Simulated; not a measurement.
**Run report: Ti35ZnO18, single-point calculation (part 3 of 3)**

The same run, continued: Ti35ZnO18 (defect cell, 54 atoms in the cell); DFT PBE, scalar-relativistic, plane waves, PAW, spin-polarised; cutoff 420 eV, 3×3×1 k-mesh, Gaussian smearing of 0.05 eV, collinear spins. The structure derives from an entry of the Crystallography Open Database.

## Output, continued
```
  k-point 4 ↓: bands = ["-41.1109", "-41.0782", "-41.0683", "-41.0584", "-41.0463", "-41.0367", "-41.0220", "-41.0211", "-41.0182", "-41.0112", ... 115 levels left out ..., "-17.0842", "-17.0787", "-17.0767", "-17.0722", "-17.0629", "-17.0625", "-17.0576", "-17.0517", "-17.0459", "-17.0425", "-17.0277", "-17.0193", "-17.0160", "-16.9900", "-16.9850", "-5.2776", "-5.1467", "-5.1418", "-5.0505", "-5.0423", "-5.0245", "-4.9530", "-4.9496", "-4.9425", "-4.9107", "-4.9042", "-4.8681", "-4.8669", "-4.8376",
      "-4.8324", "-4.5899", "-4.4405", "-4.4330", "7.5297", "7.6485", "7.7303", "7.7410", "7.8118", "7.8450", "7.8497", "7.8775", "7.9121", "7.9820", "7.9894", "8.1467", "8.1819", "8.2386", "8.3108", "8.3750", "8.3991", "8.4172", "8.4485", "8.5336", "8.5713", "8.5943", "8.6165", "8.6629", "8.6684", "8.6886", "8.7135", "8.7354", "8.7597", "8.7858", "8.7859", "8.8114", "8.8136", "8.8511", "8.8951", "8.8998",
      "8.9291", "8.9651", "8.9768", "8.9822", "9.1591", "9.1801", "9.1994", "9.2909", "9.3106", "9.3365", "9.3510", "9.3563", "9.3952", "9.4151", "9.4708", "9.5340", "9.5556", "9.5677", "9.6583", "9.6999", "9.8214", "10.0628", "10.2488", "11.8628", "12.9586", "13.3647", "13.4856", "13.6302", "13.6458", "13.7099", "13.8075", "13.9050", "13.9891", "13.9943", "14.0363", "14.0716", "14.2735", "14.3810", "14.3890", "14.4078",
      "14.4319", "14.4990", "14.5214", "14.5391", "14.5635", "14.5917", "14.5944", "14.6176", "14.6185", "14.6458", "14.7147", "14.7729", "14.7991", "14.8764", "14.9495", "14.9763", "14.9949", "15.0086", "15.0452", "15.0927", "15.1614", "15.1628", "15.2063", "15.2346", "15.2617", "15.2670", "15.2782", "15.3215", "15.3323", "15.4182", "15.4538", "15.5137", "15.5218", "15.5830", "15.7383", "15.8017", "15.9960", "16.1158", "16.1166", "16.3620",
      "16.4056", "16.4676", "16.4947", "16.6745", "16.6751", "16.7800", "16.8476", "16.8560", "16.9243", "16.9839", "17.0040", "17.0462", "17.0777", "17.1317", "17.1614", "17.1638", "17.1879", "17.2876", "17.3279", "17.3405", "17.3487", "17.3501", "17.3768", "17.4079", "17.4424", "17.4592", "17.4619", "17.4856", "17.5022", "17.5501", "17.5533", "17.5967", "17.6044", "17.6319", "17.6728", "17.6735", "17.7373", "17.7458", "17.7686", "17.7926",
      "17.8240", "17.8251", "17.8564", "17.8608", "17.8892", "17.9001", "17.9064", "17.9771", "17.9936", "18.0153", "18.1145"]
--- Löwdin populations: 54 sites ---
  site symbol       q [e]    m [muB]
     0     Zn     10.9168    -0.0000
     1     Ti     11.5379     0.0000
     2     Ti     11.5514    -0.0000
     3     Ti     11.5378     0.0000
     4     Ti     11.5513    -0.0000
     5     Ti     11.5378     0.0000
     6     Ti     11.5513    -0.0000
     7     Ti     11.5378     0.0000
     8     Ti     11.5514    -0.0000
     9     Ti     11.5378     0.0000
    10     Ti     11.5229     0.0000
    11     Ti     11.5394     0.0000
    12     Ti     11.5514    -0.0000
    13     Ti     11.5378     0.0000
    14     Ti     11.5331     0.0000
    15     Ti     11.5279    -0.0000
    16     Ti     11.5513    -0.0000
    17     Ti     11.5379     0.0000
    18     Ti     11.6189     0.0000
    19     Ti     11.4919    -0.0000
    20     Ti     11.5409    -0.0000
    21     Ti     11.5289     0.0000
    22     Ti     11.6189     0.0000
    23     Ti     11.4919    -0.0000
    24     Ti     11.6188     0.0000
    25     Ti     11.4919    -0.0000
    26     Ti     11.5436    -0.0000
    27     Ti     11.5269    -0.0000
    28     Ti     11.5436    -0.0000
    29     Ti     11.5269    -0.0000
    30     Ti     11.5409    -0.0000
    31     Ti     11.5289     0.0000
    32     Ti     11.5409    -0.0000
    33     Ti     11.5289     0.0000
    34     Ti     11.5436    -0.0000
    35     Ti     11.5268    -0.0000
    36      O      6.7293     0.0000
    37      O      6.6855    -0.0000
    38      O      6.6863    -0.0000
    39      O      6.6816    -0.0000
    40      O      6.6863    -0.0000
    41      O      6.6816    -0.0000
    42      O      6.7294     0.0000
    43      O      6.6856    -0.0000
    44      O      6.7294     0.0000
    45      O      6.6856    -0.0000
    46      O      6.6925     0.0000
    47      O      6.6892    -0.0000
    48      O      6.6925     0.0000
    49      O      6.6892    -0.0000
    50      O      6.6863    -0.0000
    51      O      6.6816     0.0000
    52      O      6.6925     0.0000
    53      O      6.6892    -0.0000
  spilling = 0.008592 (of n_electrons = 540.000000)
--- Bader charges: 54 sites ---
  site symbol  charge [e]  shift [e]    m [muB]
     0     Zn     -0.5523     0.0023     0.0000
     1     Ti      0.7059     0.0001     0.0000
     2     Ti      0.7579     0.0001     0.0000
     3     Ti      0.7012     0.0001     0.0000
     4     Ti      0.7580     0.0001     0.0000
     5     Ti      0.7010     0.0001     0.0000
     6     Ti      0.7579     0.0001     0.0000
     7     Ti      0.7010     0.0001     0.0000
     8     Ti      0.7580     0.0001     0.0000
     9     Ti      0.7011     0.0001     0.0000
    10     Ti      0.7391     0.0001     0.0000
    11     Ti      0.7066     0.0001     0.0000
    12     Ti      0.7579     0.0001     0.0000
    13     Ti      0.7014     0.0001     0.0000
    14     Ti      0.7007     0.0001     0.0000
    15     Ti      0.6959     0.0000     0.0000
    16     Ti      0.7582     0.0001     0.0000
    17     Ti      0.7010     0.0001     0.0000
    18     Ti      0.9334     0.0006     0.0000
    19     Ti      0.7805     0.0000     0.0000
    20     Ti      0.6813     0.0001     0.0000
    21     Ti      0.7276     0.0000     0.0000
    22     Ti      0.9337     0.0006     0.0000
    23     Ti      0.7803     0.0000     0.0000
    24     Ti      0.9340     0.0006     0.0000
    25     Ti      0.7802     0.0000     0.0000
    26     Ti      0.7144     0.0001     0.0000
    27     Ti      0.7062     0.0000     0.0000
    28     Ti      0.7144     0.0001     0.0000
    29     Ti      0.7061     0.0000     0.0000
    30     Ti      0.6815     0.0001     0.0000
    31     Ti      0.7275     0.0000     0.0000
    32     Ti      0.6814     0.0001     0.0000
    33     Ti      0.7274     0.0000     0.0000
    34     Ti      0.7143     0.0001     0.0000
    35     Ti      0.7062     0.0000     0.0000
    36      O     -1.3715     0.0001     0.0000
    37      O     -1.4231     0.0001     0.0000
    38      O     -1.4213     0.0002     0.0000
    39      O     -1.4152     0.0001     0.0000
    40      O     -1.4214     0.0002     0.0000
    41      O     -1.4152     0.0001     0.0000
    42      O     -1.3715     0.0001     0.0000
    43      O     -1.4231     0.0001     0.0000
    44      O     -1.3715     0.0001     0.0000
    45      O     -1.4231     0.0001     0.0000
    46      O     -1.4122     0.0002     0.0000
    47      O     -1.4169     0.0002     0.0000
    48      O     -1.4122     0.0002     0.0000
    49      O     -1.4169     0.0002     0.0000
    50      O     -1.4213     0.0002     0.0000
    51      O     -1.4152     0.0001     0.0000
    52      O     -1.4122     0.0002     0.0000
    53      O     -1.4170     0.0002     0.0000
  estimated error of the sums over rays = 8.7e-4 e
```

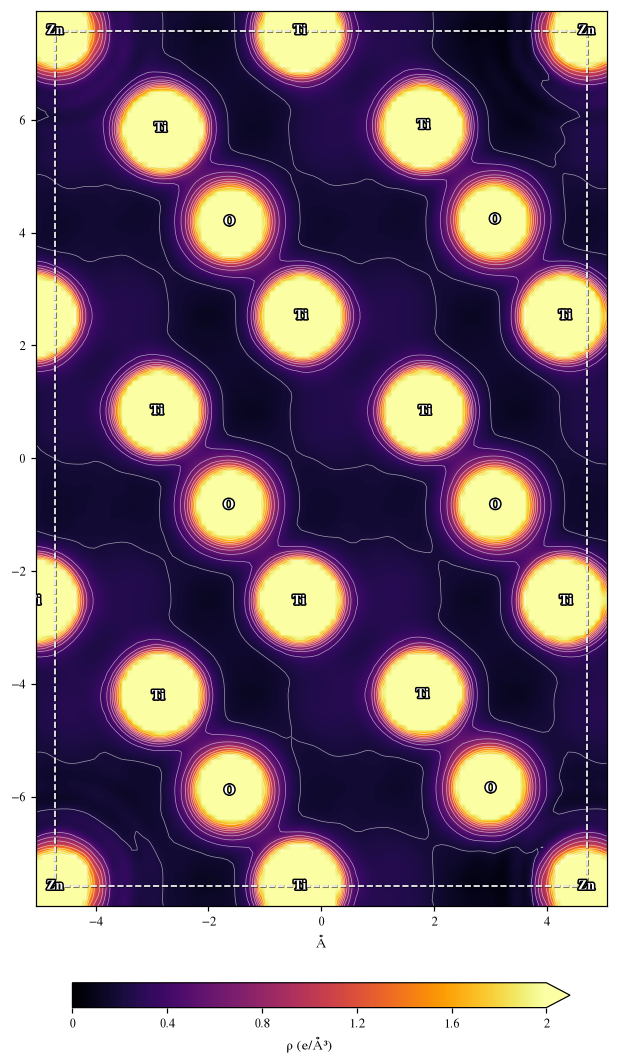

Fig. 1: Valence charge density (pseudo) on the (110) plane of the calculation cell. The section cuts through Zn, Ti and O sites. Ti–O (2.06 Å): ρ is about 0.52 e/Å³ halfway. Zn–O (2.42 Å): the density is about 0.26 e/Å³ at the midpoint, with its minimum of 0.21 e/Å³ about 1.1 Å from Zn. Ti–Zn (2.55 Å): the density is about 0.33 e/Å³ at the midpoint. Ti–Ti (2.76 Å): ρ at the midpoint is about 0.24 e/Å³. Ti–O (2.10 Å): ρ is about 0.47 e/Å³ halfway. Away from the nuclei the density in this plane falls to 0.06 e/Å³ at its lowest. In a PAW calculation such maps are meaningful between the atoms, not at the nuclei.

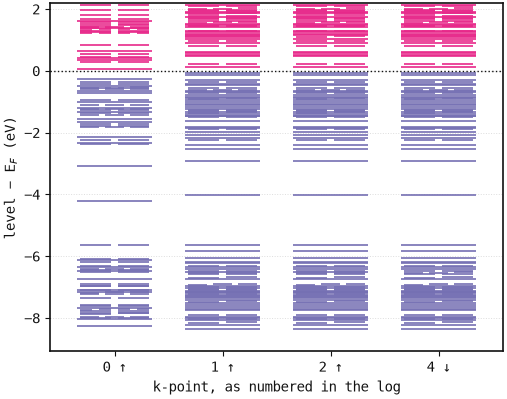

Fig. 2: Kohn–Sham levels near the Fermi level (dotted) at the few k-points that the log prints; levels within 0.02 eV of each other stand side by side. The system is metallic on the full mesh.

This output came from the following input.

## Input file
```yaml
crystal:
  lattice:
    - [8.7582, 0.0, 0.0]
    - [-4.3791, 7.584824, 0.0]
    - [0.0, 0.0, 9.426]
  atoms:
    - { symbol: Zn, position: [0.222013139, 0.1109701863, 0.1720247092], spin: 0.2 }
    - { symbol: Ti, position: [0.2220263974, 0.1109877328, 0.6327404215] }
    - { symbol: Ti, position: [0.2235631134, 0.4399276436, 0.1331957874] }
    - { symbol: Ti, position: [0.2222596396, 0.4445393325, 0.6338015228] }
    - { symbol: Ti, position: [0.22357116, 0.7835500561, 0.1331881373] }
    - { symbol: Ti, position: [0.2222414696, 0.7776710677, 0.6338141682] }
    - { symbol: Ti, position: [0.5495034129, 0.1094710461, 0.1331900221] }
    - { symbol: Ti, position: [0.555334297, 0.1107330319, 0.6338221781] }
    - { symbol: Ti, position: [0.549483138, 0.4399340818, 0.1331933795] }
    - { symbol: Ti, position: [0.5553313877, 0.4445122323, 0.6338094184] }
    - { symbol: Ti, position: [0.5553711585, 0.7776528044, 0.1334266813] }
    - { symbol: Ti, position: [0.5553486069, 0.7776419738, 0.6309076637] }
    - { symbol: Ti, position: [0.8930846494, 0.1094474478, 0.1331936617] }
    - { symbol: Ti, position: [0.8884906277, 0.110745874, 0.6337924472] }
    - { symbol: Ti, position: [0.8887174591, 0.4443106192, 0.1317027361] }
    - { symbol: Ti, position: [0.8887002297, 0.4443063416, 0.6353415861] }
    - { symbol: Ti, position: [0.8930536522, 0.7835128424, 0.1331863311] }
    - { symbol: Ti, position: [0.8884748646, 0.7776655466, 0.6338025278] }
    - { symbol: Ti, position: [0.1079535678, 0.2250332265, 0.3706972127] }
    - { symbol: Ti, position: [0.1112377944, 0.2217699592, 0.8652589525] }
    - { symbol: Ti, position: [0.1108936539, 0.555444798, 0.3639932766] }
    - { symbol: Ti, position: [0.111581035, 0.5557860454, 0.8679103769] }
    - { symbol: Ti, position: [0.1079309843, 0.8829187915, 0.3707097021] }
    - { symbol: Ti, position: [0.1112473325, 0.8894621752, 0.8652398127] }
    - { symbol: Ti, position: [0.4500597646, 0.2250258607, 0.3707155493] }
    - { symbol: Ti, position: [0.4435289391, 0.2217640818, 0.8652463422] }
    - { symbol: Ti, position: [0.4442508932, 0.5554787976, 0.3660690968] }
    - { symbol: Ti, position: [0.4460899413, 0.5591604251, 0.8635101855] }
    - { symbol: Ti, position: [0.4442282183, 0.8887536764, 0.3660639762] }
    - { symbol: Ti, position: [0.4460878171, 0.886919111, 0.8634991187] }
    - { symbol: Ti, position: [0.7775344675, 0.2220969743, 0.36399701] }
    - { symbol: Ti, position: [0.7772190303, 0.2214467833, 0.8679033832] }
    - { symbol: Ti, position: [0.7775436516, 0.5554529125, 0.3639958362] }
    - { symbol: Ti, position: [0.7772256989, 0.5557953646, 0.8678955537] }
    - { symbol: Ti, position: [0.7775211779, 0.8887721059, 0.3660628602] }
    - { symbol: Ti, position: [0.7738302243, 0.8869270322, 0.863494274] }
    - { symbol: O, position: [-0.0060100834, -0.0030263196, -0.008078557], spin: 0.2 }
    - { symbol: O, position: [-0.0007853621, -0.0003928307, 0.5005595247] }
    - { symbol: O, position: [0.0008848184, 0.3321186131, 6.48366e-05] }
    - { symbol: O, position: [-0.0012884423, 0.3342865328, 0.5007133792] }
    - { symbol: O, position: [0.0008778536, 0.6687161434, 4.65659e-05] }
    - { symbol: O, position: [-0.0012907881, 0.6643881457, 0.500711405] }
    - { symbol: O, position: [0.336018023, -0.0030032681, -0.0080518936], spin: 0.2 }
    - { symbol: O, position: [0.3334101001, -0.000402959, 0.5005702575] }
    - { symbol: O, position: [0.3360154938, 0.3389809846, -0.0080456917], spin: 0.2 }
    - { symbol: O, position: [0.3334203865, 0.3337946452, 0.5005666692] }
    - { symbol: O, position: [0.3315498927, 0.6657567778, 0.0007111689] }
    - { symbol: O, position: [0.3315102066, 0.6657372885, 0.4992519034] }
    - { symbol: O, position: [0.6672495179, 0.0014684783, 0.000695068] }
    - { symbol: O, position: [0.6672742404, 0.0015015017, 0.4992485359] }
    - { symbol: O, position: [0.66429765, 0.3321262756, 4.60675e-05] }
    - { symbol: O, position: [0.6685982225, 0.3342791414, 0.5007135713] }
    - { symbol: O, position: [0.6672514327, 0.6657569596, 0.000705526] }
    - { symbol: O, position: [0.6672621224, 0.6657294237, 0.499244926] }
magnetization:
  spin_polarized: true
basis:
  ecutwfc: 420
  fft_grid_basis: typed
kpoints:
  mp_grid: { grid: [3, 3, 1] }
hamiltonian:
  xc: pbe
  pseudopotentials: { kind: paw }
scf:
  occupations: { method: gaussian, width: 0.05 }
output:
  forces: true
  stress: false
  eigenvalues: true
  bader: true
  write_density: true
  volumetric_format: npy
  populations: true
```

Launch command:
```bash
dft run input.yaml --threads 8 --pin off --max-ram 16384MiB --backend cpu --events-out ev --progress --plain --runs-dir out
```

## Key numbers

```json
{"quantity": "outcome", "value": "converged"}
{"quantity": "electrons treated", "value": "540"}
{"quantity": "free energy", "value": "−101071.4933 eV"}
{"quantity": "Fermi energy", "value": "15.882 eV"}
{"quantity": "gap on the k-point mesh", "value": "none (metallic)"}
{"quantity": "net moment of the cell", "value": "0.00 μB"}
{"quantity": "integrated absolute moment", "value": "0.00 μB"}
{"quantity": "largest force (length of the vector)", "value": "0.014 eV/Å"}
{"quantity": "hardware", "value": "8 threads of Arm Neoverse V2, 24 GiB of memory available, shared host"}
{"quantity": "wall time", "value": "3.7 min (CPU time 29 min)"}
{"quantity": "peak memory", "value": "7.5 GiB"}
```

## Remarks

Warnings of the run: starting moments were lost or changed. The k-point mesh may be coarse for a cell of this size, so the results may not be converged.
